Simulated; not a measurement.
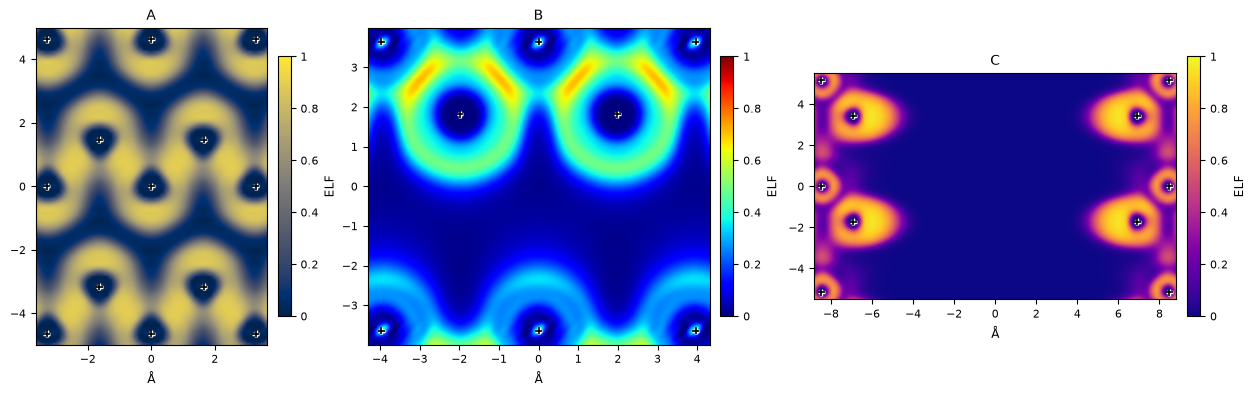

The ELF of 3 systems, each on a plane through atoms (crosses mark nuclei in the plane).

These are results of an electronic-structure code, DFT r2SCAN, scalar-relativistic, plane waves, PAW, not measurements.

System 1: GaSb, the (010) plane of the conventional cell. Space group I-4m2.

System 2: WS₂, the (101) plane of the conventional cell. Space group Pm; a structure from a database of computed crystals, not necessarily the ambient phase; changed on purpose from its base cell (strain -0.1500 x Voigt [0, 0, 0, 0, 0, 1], atoms carried along); not relaxed (largest force 1.1 eV/Å).

```
W S
1.0
     1.38498    2.63762    0.00000
     0.00000    0.00000  -16.95058
    -3.18352    0.23876    0.00000
W S
1 2
Direct
  0.66667 0.00000 0.33333
  0.33333 0.09200 0.66667
  0.33333 0.90800 0.66667
```

System 3: P, the (010) plane of the conventional cell. Space group Pmna; a cell that goes back to a database of computed crystals (as listed there, or changed since), not necessarily the ambient phase.

```yaml
crystal:
  lattice:
    - [3.29049, 0.00000, 0.00000]
    - [0.00000, 34.85860, 0.00000]
    - [0.00000, 0.00000, 4.63613]
  atoms:
    - { symbol: P, position: [0.00000, 0.97013, 0.59148] }
    - { symbol: P, position: [0.00000, 0.02987, 0.40852] }
    - { symbol: P, position: [0.50000, 0.02987, 0.09148] }
    - { symbol: P, position: [0.50000, 0.97013, 0.90852] }
```

> Match each panel to its system.

Panel A is system 3, P: the plane holds P. P–P (2.21 Å): the ELF peaks at about 0.90 between the atoms; localised, covalent bonding. Panel B is system 1, GaSb: the plane holds Ga and Sb. Ga–Sb (2.69 Å): the ELF peaks at about 0.70 between the atoms. Panel C is system 2, WS₂: the plane holds W and S. W–S (2.32 Å): the ELF peaks at about 0.85 in the valence shell of S, 0.8 Å from its nucleus, and is about 0.50 at the midpoint.

Run times: 3 timed runs behind this (r2SCAN single point; inputs of 2 to 4 atoms) took 13 s to 2.9 min of wall time each, on 1 to 2 threads of Arm Neoverse V2 or Intel Xeon at 2.5 GHz (Skylake/Cascade Lake). Launch command of the longest: `dft run input.yaml --threads 1 --pin off --max-ram 2560MiB --backend cpu --events-out ev --progress --plain --runs-dir out`. The hosts were shared, so the times are rough. The program was a development build.
